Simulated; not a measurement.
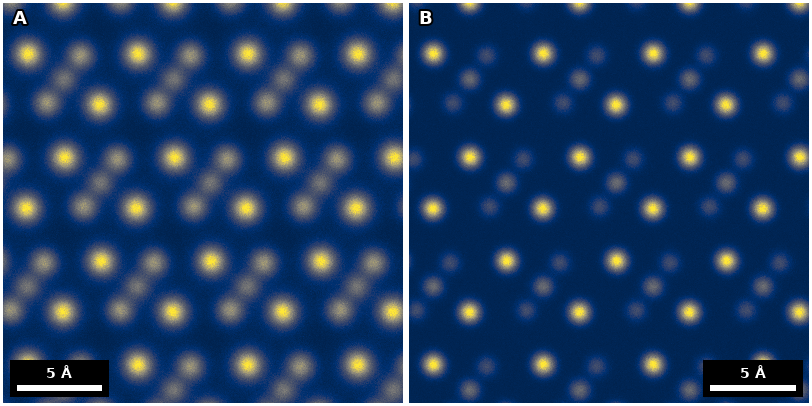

Two simulated images of the same area of Cs₂SeCl₆ (Fm-3m, No. 225) along [110], with a probe of 0.91 Å. One is incoherent Z contrast (Z^1.8 per atom), the other the projected potential of neutral atoms blurred by the probe (iDPC-like, thin sample). Brightness is counted from the darkest point of the image. Shot noise was added. Atomic positions: the end point of a relaxation with DFT, PAW plane waves, pbe.

**Which panel is which, and how can one tell?**

B is the Z-contrast image and A the potential image. The columns of 2 Cl per repeat reach about 22 % of the brightest peak (1 Cs + 1 Cl) in B but about 61 % in A, mainly since the potential grows much more slowly with atomic number.

Cost: the run behind this (9 atoms in its input) took 68 s of wall time on 2 threads of Arm Neoverse V1, with a peak memory of 0.71 GiB. The host was shared with other jobs. The program was a development build.
